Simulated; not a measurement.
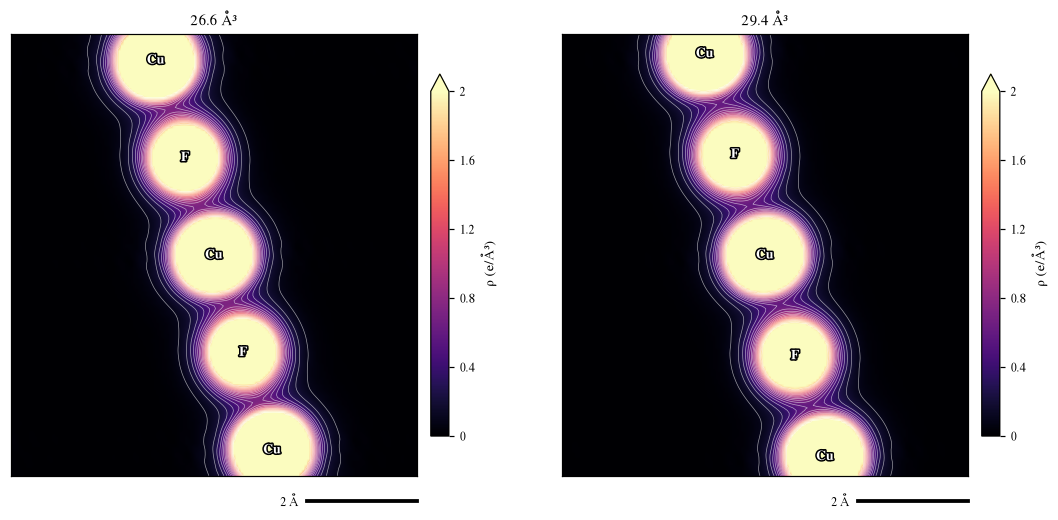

CuF$_{2}$. The valence electron density of cells scaled evenly to different volumes (given per atom above each panel), on the (101) plane of each (indices in the axes of the cell below), at one length scale and on one colour scale.

A structure from a database of computed crystals, not necessarily the ambient phase.

Theory: Kohn-Sham DFT of a periodic cell, r2SCAN, built-in PAW.

In a PAW calculation such maps are meaningful between the atoms, not at the nuclei.

The largest cell:

```cif
data_structure
_symmetry_space_group_name_H-M 'P 1'
_symmetry_Int_Tables_number 1
_cell_length_a 5.3825
_cell_length_b 6.6526
_cell_length_c 3.8060
_cell_angle_alpha 106.622
_cell_angle_beta 45.000
_cell_angle_gamma 113.862
_cell_volume 88.13
loop_
_atom_site_label
_atom_site_type_symbol
_atom_site_fract_x
_atom_site_fract_y
_atom_site_fract_z
_atom_site_occupancy
Cu1 Cu 0.00000 0.00000 0.00000 1
F1 F 0.50000 0.00000 0.50000 1
F2 F 0.00000 0.00000 0.50000 1
```

| volume (Å³/atom) | Cu–F contact in the plane (Å) | ρ at its midpoint (e/Å³) | pressure (GPa) | 
| --- | --- | --- | --- |
| 26.61 | 1.841 | 0.719 | 0.7 | 
| 28.27 | 1.879 | ? | ? | 
| 29.38 | 1.903 | 0.606 | −3.3 | 

What values belong in the row with question marks?

Over the known rows ln ρ falls by 2.76 per Å of Cu–F distance (the line through the two), which gives 0.647 e/Å³ at 1.879 Å; the calculation gives 0.647 e/Å³. For the pressure, a straight line in volume between the neighbouring rows gives −1.7 GPa; the calculation gives −2.0, lower because pressure rises ever faster on compression.

Timing: 3 timed runs behind this (r2SCAN single point; inputs of 3 atoms) took 22 to 26 s of wall time each, on 2 threads of Arm Neoverse V1. Launch command: `dft run input.yaml --threads 2 --pin off --max-ram 5632MiB --backend cpu --events-out ev --progress --plain --runs-dir out`. The hosts were shared, so the times are rough. The program was a development build.
